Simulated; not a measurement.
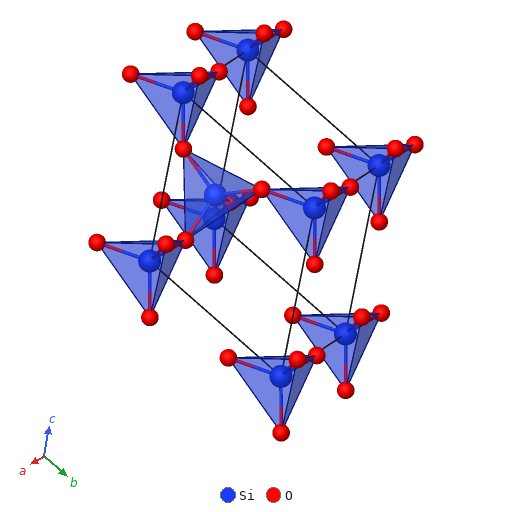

System: SiO₂, space group I-42d (No. 122). The picture shows the cell.

The given structure:
```yaml
crystal:
  lattice:
    - [-2.49162, 2.49162, 3.66830]
    - [2.49162, -2.49162, 3.66830]
    - [2.49162, 2.49162, -3.66830]
  atoms:
    - { symbol: Si, position: [0.00000, 0.00000, 0.00000] }
    - { symbol: Si, position: [0.75000, 0.25000, 0.50000] }
    - { symbol: O, position: [0.97117, 0.62500, 0.84617] }
    - { symbol: O, position: [0.37500, 0.22117, 0.34617] }
    - { symbol: O, position: [0.77883, 0.12500, 0.15383] }
    - { symbol: O, position: [0.87500, 0.02883, 0.65383] }
```

Method: proper piezoelectric stress tensor of an insulator from Berry phases at small strains, Voigt columns xx yy zz yz xz xy, Cartesian axes of the cell vectors; plane waves with PAW datasets, Γ-centred k mesh. Level: PBEsol, no spin polarisation.

- wave cutoff: 420 eV
- k mesh: 8×8×8
- occupations: fixed
- pressure: 0 GPa
- ions: relaxed
- strain amplitude: 0.002

Predict the piezoelectric tensor e in Voigt notation.

The largest component is e36 = 0.202 C/m². Three components exceed 1 % of the largest: e14 = 0.062, e25 = 0.062, e36 = 0.202 C/m².

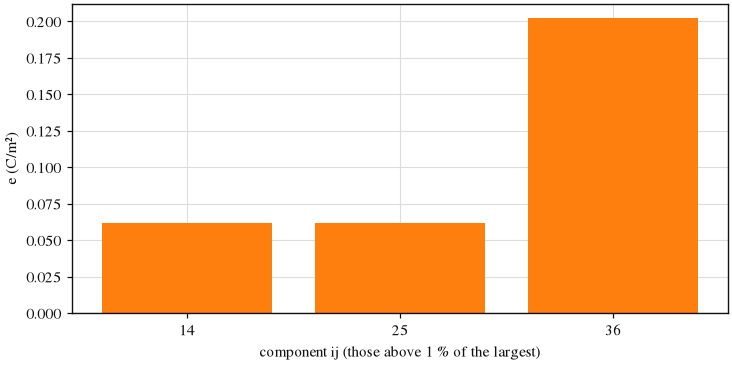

Run time: the PBEsol elastic-constant run behind this (6 atoms in its input) took 8.7 min of wall time on 2 threads of Intel Xeon Platinum 8259CL (Skylake/Cascade Lake), with a peak memory of 0.7 GiB. The command was `dft run input.yaml --threads 2 --pin off --max-ram 6144MiB --backend cpu --events-out ev --progress --plain --runs-dir out`. The host was shared with other jobs. The program was a development build.
